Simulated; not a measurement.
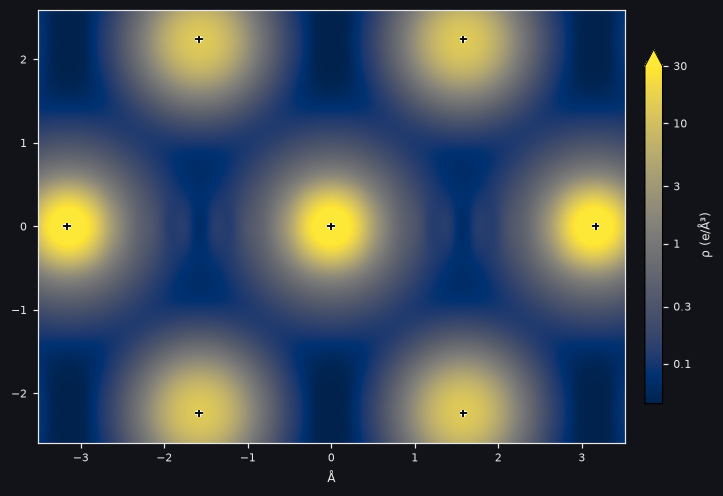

The valence pseudo-density on a plane through atoms (crosses mark nuclei in the plane).

The calculation used Kohn-Sham DFT of a periodic cell, r2SCAN0 form with a typed share of exact exchange, built-in PAW.

Candidates:
A. TiSi, a = 3.80 Å, b = 3.61 Å, c = 4.28 Å, α = 90.00°, β = 90.00°, γ = 90.00°. Space group Amm2; a cell that goes back to a database of computed crystals (as listed there, or changed since), not necessarily the ambient phase; computed pressure about −4 GPa in this cell.
B. GaF, a = 3.17 Å, b = 3.17 Å, c = 3.17 Å, α = 90.00°, β = 90.00°, γ = 90.00°. Space group Pm-3m; a generated structure, not necessarily the stable one.

Question: Which candidate gave the map?

Answer: Candidate B: GaF on the (11̄0) plane of the conventional cell, which holds Ga and F. Ga–F (2.74 Å): ρ at the midpoint is about 0.12 e/Å³.

Timing: of two timed runs behind this (inputs of 2 atoms), the shorter needed 11 s of wall time and the longer 20 s, on 2 threads of AMD EPYC 9R45 (Zen 5) or Arm Neoverse V2. The hosts were shared, and the program was a development build.
